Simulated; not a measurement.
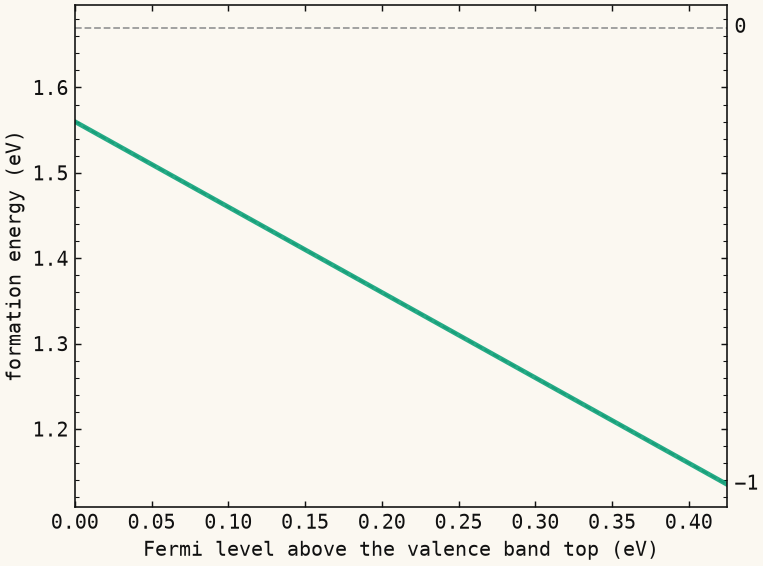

**Figure.** Formation energy of each charge state against the Fermi level for substitution (removed Ga, added Cu) in GaAs. The thick line follows the lowest charge state; the axis spans the host's computed gap.

Of the charges run, −1 is the lowest at every Fermi level in the gap, so no transition level between them lies inside it. Of the charges run, the lowest is −1 at the valence band top, −1 at mid-gap and −1 at the conduction band bottom, 0.42 eV higher. With the Fermi level at mid-gap the formation energy is 1.3 eV against the elements' standard states.

Calculation: charge states of a point defect in a periodic supercell, each relaxed, energies over the elements' standard states with the Fermi level at the host's valence band top, point-charge and potential alignment terms added, no band filling term, levels over that top; plane waves with PAW datasets; energies extrapolated to zero smearing. Level: PBEsol, allowed.

host atoms in supercell 32; wave cutoff 420 eV; k mesh 3×3×3; occupations Gaussian; smearing width 0.02 eV; k shift (0, 0, 0) (mesh steps); start displacement 0.06 Å; defect kind substitution; removed element Ga; added element Cu; defect place (0, 0, 0) (fraction of the host cell vector); host gap 0.425 eV; static dielectric xx yy zz (16.2, 16.2, 16.2).

Cell as given: a = 4.001 Å, b = 4.001 Å, c = 4.001 Å, α = 60.00°, β = 60.00°, γ = 60.00°; 2 atoms.

Limits of the calculation: charged cell in a neutralising background; coarse k mesh; fractional moment from partly filled bands; narrow smearing for a metal; potential alignment in doubt; random start near the defect, other minima possible; small supercell; starting moments lost.

Wall times with 32 atoms in the input: PBEsol single point, 13 s; PBEsol relaxation (2 runs), 9.9 to 11 min each. They ran on 4 threads of AMD EPYC 9R45 (Zen 5). Launch command: `dft run input.yaml --threads 4 --pin off --max-ram 8192MiB --backend cpu --events-out ev --progress --plain --runs-dir out`. This isn't a like-for-like benchmark. The machines were shared with other jobs. The program was a development build.
